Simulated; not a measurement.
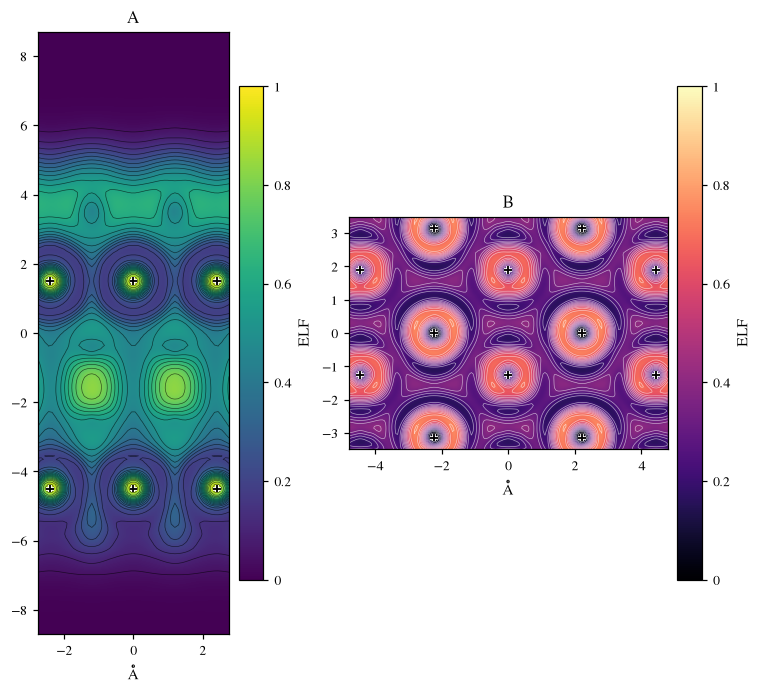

The ELF of 2 systems, each on a plane through atoms (crosses mark nuclei in the plane).

Level of theory: DFT PBEsol, scalar-relativistic, plane waves, PAW.

System 1: Al3Cu2 (slab), the (010) plane of the calculation cell, a cut from vacuum to vacuum. Not relaxed (largest force component 0.6 eV/Å); computed without spin polarisation.

```
CELL_PARAMETERS angstrom
4.82785 0.00000 0.00000
0.00000 5.99310 0.00000
0.00000 0.00000 23.98965
ATOMIC_POSITIONS crystal
Cu 0.75000 0.50000 0.31263
Cu 0.25000 0.50000 0.31263
Al 0.00000 0.15932 0.35244
Al 0.50000 0.84068 0.35244
Al 0.00000 0.65932 0.39774
Al 0.50000 0.34068 0.39774
Cu 0.25000 0.00000 0.43754
Cu 0.75000 0.00000 0.43754
Al 0.50000 0.65932 0.47735
Al 0.00000 0.34068 0.47735
Al 0.50000 0.15932 0.52265
Al 0.00000 0.84068 0.52265
Cu 0.75000 0.50000 0.56246
Cu 0.25000 0.50000 0.56246
Al 0.00000 0.15932 0.60226
Al 0.50000 0.84068 0.60226
Al 0.00000 0.65932 0.64756
Al 0.50000 0.34068 0.64756
Cu 0.25000 0.00000 0.68737
Cu 0.75000 0.00000 0.68737
```

System 2: TaRu, the (011̄) plane of the calculation cell. Space group P4mm; not relaxed (largest force 1.9 eV/Å); computed pressure about 8 GPa in this cell; computed without spin polarisation.

```
Ta Ru
1.0
    -3.13981    0.00000   -3.13981
     0.00000   -3.13981   -3.13981
    -3.13981   -3.13981    0.00000
Ta Ru
2 2
Direct
  0.26779 0.23221 0.23221
  0.76779 0.73221 0.73221
  0.96815 0.03185 0.03185
  0.46815 0.53185 0.53185
```

Which map belongs to which system?

Answer. Panel A is system 1, Al3Cu2: the plane holds Cu. Cu–Cu (2.41 Å): the ELF is about 0.25 at the midpoint: no shared electron pair shows on this line. Panel B is system 2, TaRu: the plane holds Ta and Ru. Ta–Ru (2.55 Å): the ELF is about 0.30 at the midpoint.

Of two timed runs behind this (PBEsol single point; inputs of 4 to 20 atoms), the shorter took 29 s of wall time and the longer 1.7 min, on 2 threads of AMD EPYC 7R43 (Zen 3). Launch command: `dft run input.yaml --threads 2 --pin off --max-ram 5120MiB --backend cpu --events-out ev --progress --plain --runs-dir out`. The hosts were shared with other jobs. The program was a development build.
